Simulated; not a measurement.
MnZn$_{7}$S$_{9}$ (cell with a defect)

```
Mn Zn S
1.0
     0.00000   -6.66182    0.00000
     5.76931   -3.33091    0.00000
     0.00000   -2.22061    9.44929
Mn Zn S
1 7 9
Cartesian
  3.8444 -8.8889 9.4452
  1.9229 -3.3356 0.0944
  3.8309 -6.6880 6.3210
  1.9463 -3.3250 6.2856
  5.7460 -9.9673 6.2948
  3.9360 -4.3903 3.1306
  1.8239 -7.7298 3.1311
  0.0167 -4.5339 3.1337
  3.8515 -6.6638 2.3176
  1.9297 -3.3297 2.4182
  5.7685 -9.9858 2.2665
  3.8561 -4.4709 5.5237
  1.8994 -7.7631 5.5234
  5.7687 -7.7460 5.5228
  3.7176 -6.8415 8.6778
  2.1595 -3.3638 8.6515
  5.6749 -9.7864 8.6683
```

Spin-polarised.

Method: DFT PBE, scalar-relativistic, plane waves, PAW.

Q: What can the converged valence pseudo-density, electron localisation function and spin density tell about the bonding?

A: Mn–S (2.19 Å): ρ at the midpoint is about 0.72 e/Å³; the ELF peaks at about 0.85 in the valence shell of S, 0.8 Å from its nucleus, and is about 0.55 at the midpoint.
Zn–S (2.36 Å): ρ at the midpoint is about 0.49 e/Å³; the ELF peaks at about 0.90 in the valence shell of S, 0.9 Å from its nucleus, and is about 0.55 at the midpoint.
Zn–S (2.36 Å): ρ is about 0.48 e/Å³ halfway; the ELF peaks at about 0.90 in the valence shell of S, 0.9 Å from its nucleus, and is about 0.55 at the midpoint.
The largest spin moments sit on Mn: +2.7 μB in one cell of 17 atoms, with smaller moments on S (up to −0.05 μB): a single local moment. The cell of the calculation (17 atoms) carries 3.0 μB of net spin moment.

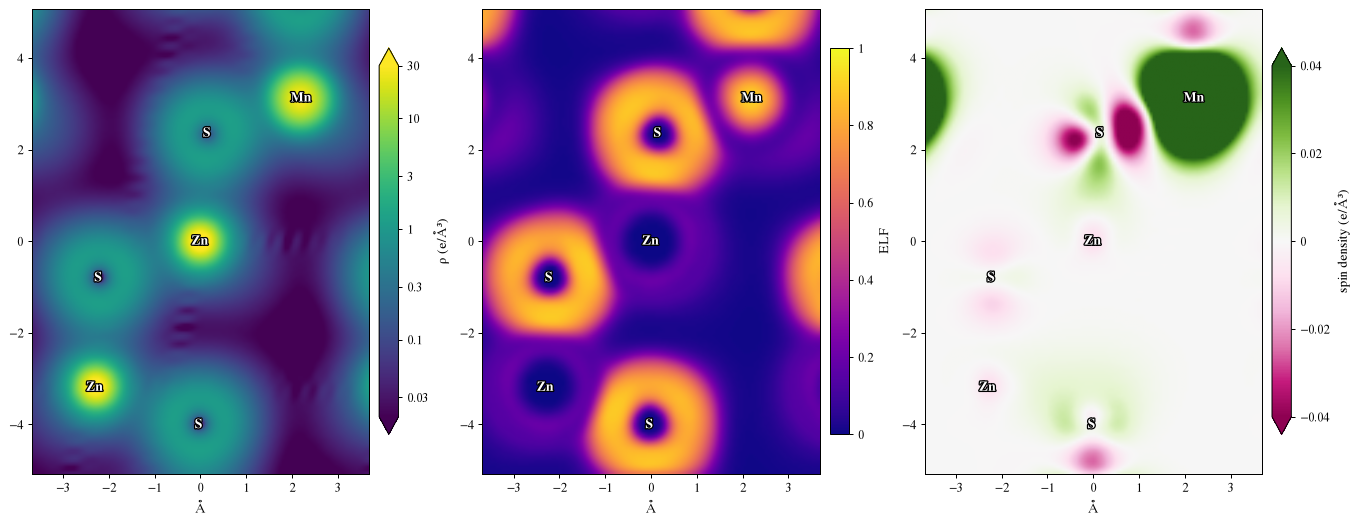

Computed valence pseudo-density, electron localisation function and spin density on the (010) plane of the calculation cell, in this order. 

Timing: the PBE relaxation behind this (17 atoms in its input) needed 2 min of wall time on 4 threads of Intel Xeon at 2.7 GHz, with a peak memory of 1.4 GiB. Command: `dft run input.yaml --threads 4 --pin off --max-ram 10240MiB --backend cpu --events-out ev --progress --plain --runs-dir out`. The host was shared, so the time is rough. The program was a development build.
